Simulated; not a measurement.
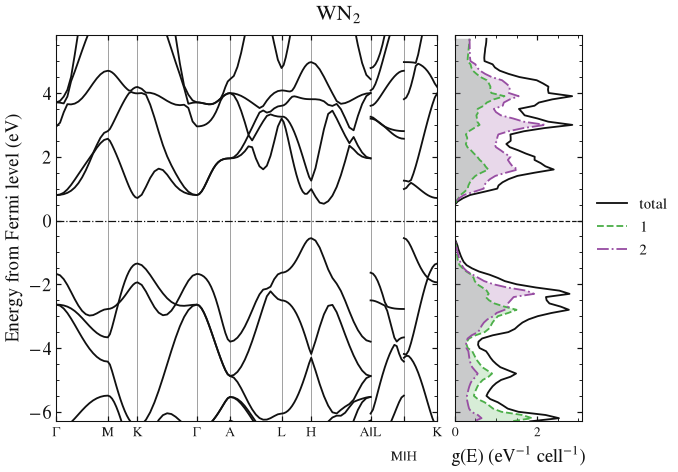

Band structure and density of states. Energies are counted from the Fermi level. The partial curves are projected on Löwdin-orthogonalised atomic shells.

Calculation on WN$_{2}$, space group P-6m2 (No. 187), 3 atoms in the cell; a = 2.93 Å, b = 2.93 Å, c = 3.91 Å, α = 90.00°, β = 90.00°, γ = 120.00°.

Computed with an electronic-structure code: DFT PBE, scalar-relativistic, plane waves, PAW, no spin polarisation, 12×12×8 k mesh, Gaussian smearing of 0.02 eV.

> Assign each number in the legend. The candidates: N, W.

1 is N; 2 is W.

> What does the band structure say about the gap?

The material is gapped. The gap along this path is 1.08 eV and indirect, from the valence-band top at H to the conduction-band bottom between H and A; the smallest direct gap is 1.38 eV, between H and A.

Spin-orbit coupling is left out, which matters for W.

A run of the PBE single point behind this (3 atoms in its input) took 86 s of wall time on one thread of Intel Xeon at 2.5 GHz (Skylake/Cascade Lake), with a peak memory of 0.38 GiB. The host was shared, so the time is rough. The program was a development build.
